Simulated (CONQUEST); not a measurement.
# A series of single points on Rb

System: Rb (Im-3m, 2 atoms in the cell).
Method: Kohn-Sham DFT of a periodic cell, PBEsol, PseudoDojo NC PBEsol, no spin polarisation (CONQUEST 1.3).

The 7 runs differ only in the geometry, by an even scaling of the cell at fixed fractional positions. The structure derives from an entry of the Crystallography Open Database.

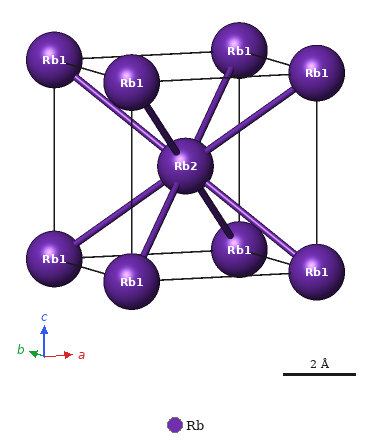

Figure 1. The structure of run 4 (ball-and-stick view of the cell of the calculation, seen slightly off an axis; atoms are numbered from 1 in the order of the input).

**Input of run 4**
```
IO.Title Rb
IO.Coordinates coords.dat
IO.FractionalAtomicCoords T
IO.Iprint 2
IO.Iprint_init 1
General.NumberOfSpecies 1
General.PseudopotentialType hamann
AtomMove.TypeOfRun static
AtomMove.FullStress T
Grid.PointsAlongX 60
Grid.PointsAlongY 60
Grid.PointsAlongZ 60
DM.SolutionMethod diagon
Diag.MPMesh T
Diag.GammaCentred T
Diag.MPMeshX 5
Diag.MPMeshY 5
Diag.MPMeshZ 5
Diag.kT 0.00183747
minE.SCTolerance 1e-6
SC.MaxIters 100
IO.AtomChargeOutput T
%block ChemicalSpeciesLabel
1 85.470 Rb
%endblock
```

Command:
```bash
OMP_NUM_THREADS=1 Conquest
```

Lattice vectors (Å) and fractional positions of run 4:
```
   5.605000    0.000000    0.000000
   0.000000    5.605000    0.000000
   0.000000    0.000000    5.605000
Rb  0.000000  0.000000  0.000000
Rb  0.500000  0.500000  0.500000
```

Run 3 has the same physical settings and fractional positions; its lattice vectors (Å) are:
```
   5.567381    0.000000    0.000000
   0.000000    5.567381    0.000000
   0.000000    0.000000    5.567381
```

**Results, with one run withheld**

```csv
run,volume per atom (Å³),"free energy per atom, from the lowest run given (meV)",pressure (GPa)
1,82.761,2.22,0.17
2,84.522,0.61,0.12
3,86.283,?,?
4,88.043,0.00,−0.02
5,89.804,0.69,−0.09
6,91.565,1.97,−0.13
7,93.326,3.55,−0.16
```

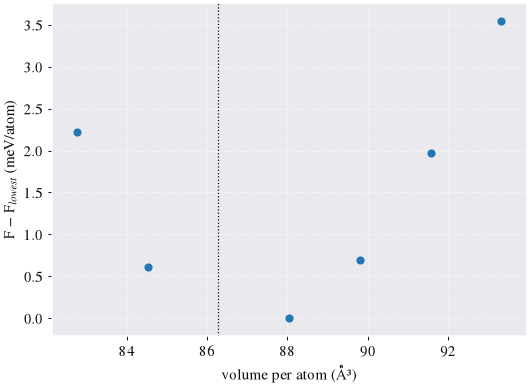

Figure 2. Free energy per atom of the runs given; the dotted line marks run 3.

Estimate the energy of run 3 from the others.

A cubic polynomial in V^(−2/3) (the Birch–Murnaghan form), fitted to the 6 runs given, misses them by at most 0.03 meV per atom. With x = V^(−2/3) − 0.05047 Å⁻², it reads F = 0.039763 − 708.84 x + 7.0016e+05 x² + 3.7123e+07 x³ (meV per atom). At run 3 it gives −0.09 meV per atom, and the run itself gives −0.08. The slope of the fit gives a pressure −dF/dV of 0.02 GPa there, and the run prints 0.02 GPa. The fit has its minimum at 86.934 Å³ per atom, where V d²F/dV² gives 3.21 GPa: the bulk modulus at this level, since symmetry fixes the shape and the positions.

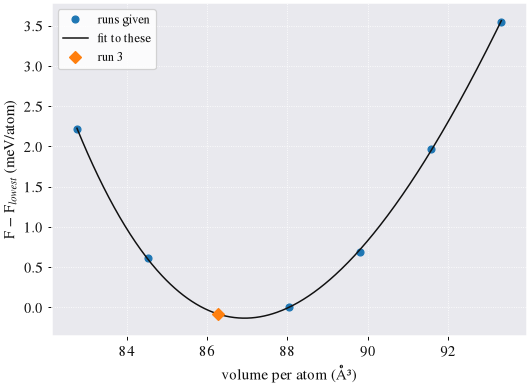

Figure 3. The fit and the withheld run.

**Some lines of the output (run 3)**
```
[...]
          DFT Total Energy                 :       -54.075543109188885 Ha
          Free Energy (E-TS)               :       -54.077139850684596 Ha
          DFT Total Energy                 :       -54.076151239053381 Ha
          Free Energy (E-TS)               :       -54.076882139940039 Ha
          DFT Total Energy                 :       -54.076233413537011 Ha
          Free Energy (E-TS)               :       -54.076882295401212 Ha
          DFT Total Energy                 :       -54.076233514579457 Ha
          Free Energy (E-TS)               :       -54.076882319492540 Ha
          DFT Total Energy                 :       -54.076233539311239 Ha
          Free Energy (E-TS)               :       -54.076882279746016 Ha
          DFT Total Energy                 :       -54.076233488841183 Ha
      | Free Energy as E-TS      =       -54.076882279746016 Ha
      |* DFT total energy        =       -54.076233488841183 Ha
    force: Average pressure:      0.02111275 GPa
```

Notes: With a small basis of atomic orbitals these values can differ much from converged plane-wave results.

Cost: 7 timed runs behind this (PBEsol equation of state) needed 41 to 54 s of wall time each (median 47 s), on one thread of Intel Xeon 6975P-C (Granite Rapids). The hosts were shared with other jobs.
